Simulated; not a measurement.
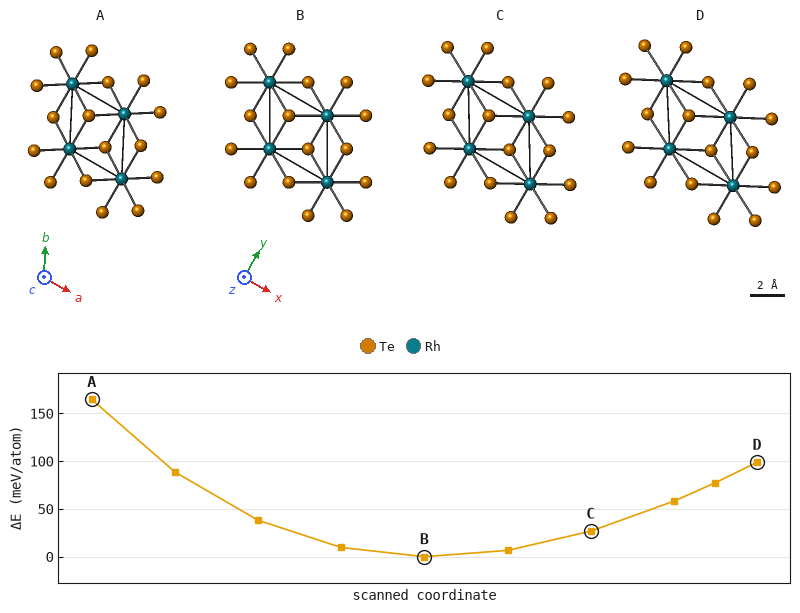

Frames of a one-coordinate scan of crystalline TeRh (P6_3/mmc). x, y and z are the Cartesian axes of the input. The picture is a ball-and-stick view of the cell of the calculation, seen along the c axis.

Theory: DFT PBEsol, scalar-relativistic, plane waves, PAW. (plane-wave cutoff 420 eV; k-point mesh 12 × 12 × 8; occupations gaussian; smearing width 0.15 eV; no spin polarisation). Energies (free energies at the smearing named) are counted from the cell as listed in its source, which wasn't relaxed.

> Which coordinate changes from frame to frame?

The cell is strained along x alone, with the atoms kept at their fractional coordinates. In the frames the strain is −0.10 (A), 0.00 (B), 0.05 (C), 0.10 (D). The lowest computed point lies at the strain 0.00 (0.0 meV/atom). The end points stand at 164.7 meV/atom (−0.10) and 98.9 meV/atom (0.10). The distortion takes the space group from P6_3/mmc to Cmcm. At the strain −0.10 the cell of the drawing goes a 3.990 → 3.591 Å, b 3.990 → 3.894 Å, γ 120.0° → 117.5°.

Timing: 10 of the runs behind this (PBEsol single point; inputs of 4 atoms) took 22 to 52 s of wall time each (median 36 s), on one thread of Arm Neoverse V1. The hosts were shared, so the times are rough. The program was a development build.
